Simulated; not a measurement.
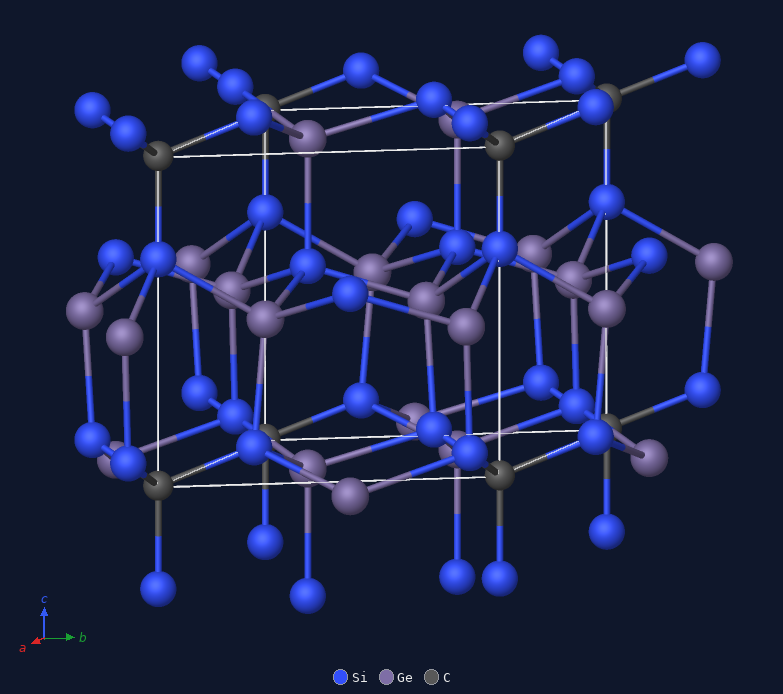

A ball-and-stick rendering, viewed slightly off an axis. The edges of the conventional unit cell are marked. The bonded neighbours beyond the faces are included.

Si$_{6}$Ge$_{5}$C, space group P31m (No. 157), a = 6.50 Å, b = 6.50 Å, c = 6.20 Å, α = 90.00°, β = 90.00°, γ = 120.00°.

Setup: DFT PBEsol, scalar-relativistic, plane waves, PAW; a kinetic-energy cutoff of 420 eV, k-points about 0.19 Å⁻¹ apart, Gaussian smearing of 0.01 eV, no spin polarisation.

### What does the calculation say: metal or gapped?

A semiconductor at this level, with a gap of 0.09 eV.

### Would the cell expand or shrink if it could?

The computed pressure is 0.0 GPa, close to zero.

It goes back to a structure listed in the Materials Project, with elements exchanged, so it need not be a known form of the compound. Earlier steps of the study, as a rule a relaxation of our own, may have changed the cell and positions, so they can lie some per cent off the listed ones. The program was used for an electronic-structure calculation on it.

The run behind this (12 atoms in its input, 3 SCF iterations) needed 1.7 min (wall time) on 2 threads of Arm Neoverse V1, with a peak memory of 0.67 GiB. Launch command: `dft run input.yaml --threads 2 --pin off --max-ram 5120MiB --backend cpu --events-out ev --progress --plain --runs-dir out`. The host was shared, and the program was a development build.
